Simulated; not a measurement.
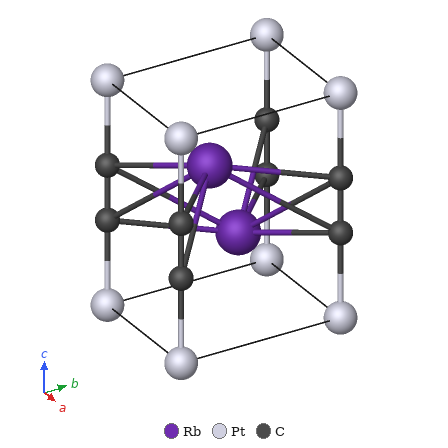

System: Rb₂PtC₂, space group P-3m1 (No. 164). The picture shows the conventional cell.

Structure:
```xyz
5
Lattice="5.3350 0.0000 0.0000 -2.6675 4.6203 0.0000 0.0000 0.0000 5.2070" Properties=species:S:1:pos:R:3 pbc="T T T"
Rb    0.0000    3.0802    1.4285
Rb    2.6675    1.5401    3.7785
Pt    0.0000    0.0000    0.0000
C     0.0000    0.0000    3.2394
C     0.0000    0.0000    1.9676
```

How it was computed, with an electronic-structure code: perturbation theory at the zone centre of a relaxed insulator, optical modes (intensities summed over a level), dielectric tensors and Born charges, a negative frequency is imaginary, spin-unpolarised plane waves. Level: PBEsol.

periodic directions 3; potentials PAW; wave cutoff 420 eV; k mesh 6×6×4.

Predict the infrared spectrum of the zone-centre phonons.

The strongest infrared line is at 551.6 cm⁻¹, followed by 90.6 (61 % of it), 329.8 (50 % of it) and 37.8 (21 % of it).

```json
{"frequency (cm⁻¹)": "37.8", "degeneracy": "1", "infrared ((debye/Å)²/amu)": "0.884"}
{"frequency (cm⁻¹)": "64.5", "degeneracy": "1", "infrared ((debye/Å)²/amu)": "0"}
{"frequency (cm⁻¹)": "86.1", "degeneracy": "2", "infrared ((debye/Å)²/amu)": "0"}
{"frequency (cm⁻¹)": "90.6", "degeneracy": "2", "infrared ((debye/Å)²/amu)": "2.54"}
{"frequency (cm⁻¹)": "329.8", "degeneracy": "2", "infrared ((debye/Å)²/amu)": "2.09"}
{"frequency (cm⁻¹)": "383.6", "degeneracy": "2", "infrared ((debye/Å)²/amu)": "0"}
{"frequency (cm⁻¹)": "551.6", "degeneracy": "1", "infrared ((debye/Å)²/amu)": "4.18"}
{"frequency (cm⁻¹)": "1840.0", "degeneracy": "1", "infrared ((debye/Å)²/amu)": "0"}
```

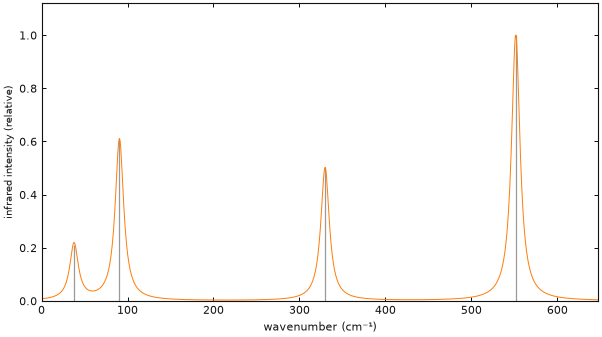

Lines are broadened by Lorentzians of 12 cm⁻¹ full width; the spectrum is scaled to its strongest line. These are zero-field (TO) frequencies; inactive modes don't show.

Caveats: response not fully shown to be converged on the k mesh.

The PBEsol phonon run behind this took 2 min of wall time on 4 threads of Intel Xeon 6975P-C (Granite Rapids), with a peak memory of 3.3 GiB. Command: `dft run input.yaml --threads 4 --pin off --max-ram 5529MiB --backend cpu --events-out ev --progress --plain --runs-dir out`. The host was shared, so the time is rough. The program was a development build.
